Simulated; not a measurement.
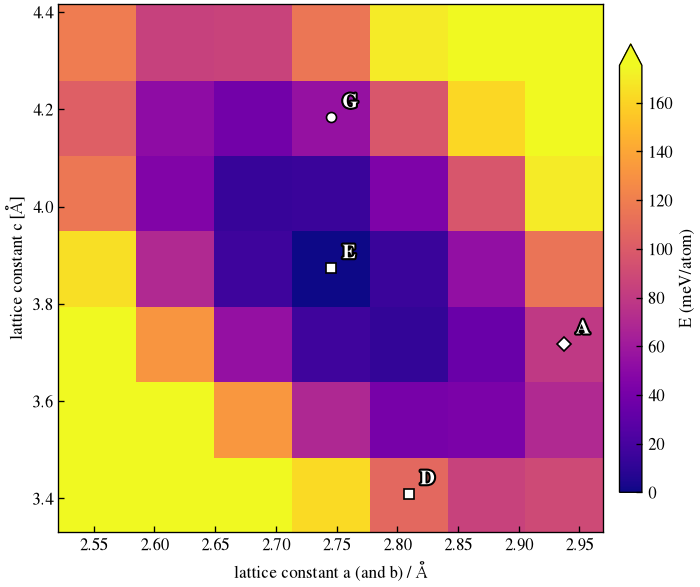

TiGa (P4/mmm, No. 123; 2 atoms in the cell). 
- The energy is mapped over the lattice constants a and c of the conventional cell.
- Coordinates scanned: (1) lattice constant a (and b); (2) lattice constant c.
- Nothing is relaxed (symmetry fixes all fractional coordinates).
- The scan uses a 7 × 7 grid.
- Points are written as (first, second).
- Energies are in meV/atom, from the lowest grid point.
- Theory: DFT LDA, scalar-relativistic, plane waves, PAW. Settings: cutoff 520 eV, k-mesh 16×16×12 in the order of the run's cell vectors, gaussian smearing 0.15 eV, no spin polarisation.

Drawn: one coloured cell a grid point, one colour for all values above the top of the scale, lettered points.

**Rank the lettered points by energy, lowest first.**

E (0 meV/atom), G (55 meV/atom), A (79 meV/atom), D (107 meV/atom).

**What kind of point is each of E, G: minimum, saddle, maximum or slope?**

E: minimum; G: on a slope. (In these two coordinates alone; a stationary point may lie a little off the grid point.)

The run behind this (2 atoms in its input) needed 16 min of wall time on one thread of Arm Neoverse N1. Command: `dft run input.yaml --threads 1 --pin off --max-ram 2048MiB --backend cpu --events-out ev --progress --plain --runs-dir out`. The host was shared, and the program was a development build.
